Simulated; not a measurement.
The calculation's input:

```
crystal:
  lattice:
    - [0.0, 3.1019669897, 3.1019669897]
    - [3.1019669897, 0.0, 3.1019669897]
    - [3.1019669897, 3.1019669897, 0.0]
  atoms:
    - { symbol: Lu, position: [0.5, 0.5, 0.5] }
    - { symbol: Bi, position: [0.0, 0.0, 0.0] }
kpoints:
  mp_grid: { grid: [9, 9, 9] }
  band_path:
    path:
      - [0.0, 0.0, 0.0]
      - [0.5, 0.0, 0.5]
      - [0.625, 0.25, 0.625]
      - [0.375, 0.375, 0.75]
      - [0.0, 0.0, 0.0]
      - [0.5, 0.5, 0.5]
      - [0.5, 0.25, 0.75]
      - [0.5, 0.0, 0.5]
    npoints: 14
scf:
  occupations: { method: fermi_dirac, width: 0.05 }
hamiltonian:
  xc: lda
  pseudopotentials: { kind: paw }
output:
  forces: true
  stress: true
  eigenvalues: true
  efg: { contact_densities: true }
  populations: true
  bader: true
  dos: { projected: true, de: 0.2, e_range: [-14, 8] }
  write_density: true
  write_potential: true
  elf: true
  volumetric_format: npy
```

Command:

```sh
dft run input.yaml --threads 1 --pin off --max-ram 2048MiB --backend cpu --events-out ev --progress --plain --runs-dir out
```

Below, planes, directions and counts refer to the conventional cell (a = 6.20 Å, b = 6.20 Å, c = 6.20 Å, α = 90.00°, β = 90.00°, γ = 90.00°).

Space group Fm-3m; a structure from a database of computed crystals, not necessarily the ambient phase; computed pressure about −4 GPa in this cell.

Method: DFT, LDA, PAW with the program's default frozen-core files, scalar-relativistic.

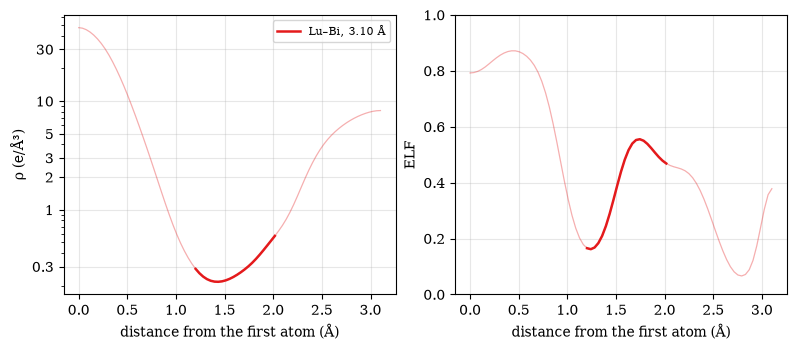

LuBi. Valence pseudo-density and ELF along straight lines between neighbouring atoms. Thin, pale parts lie inside the atomic spheres.

The density is the valence pseudo-density of a PAW calculation; it isn't the true density close to the nuclei.

> What can be read from the curves?

Lu–Bi (3.10 Å): ρ is about 0.23 e/Å³ halfway; the ELF peaks at about 0.55 in the valence shell of Bi, 1.4 Å from its nucleus, and is about 0.45 at the midpoint.

Time and hardware: the run behind this (2 atoms in its input) took 15 s (wall time) on one thread of Arm Neoverse V2, with a peak memory of 0.44 GiB. The host was shared, so the time is rough. The program was a development build.
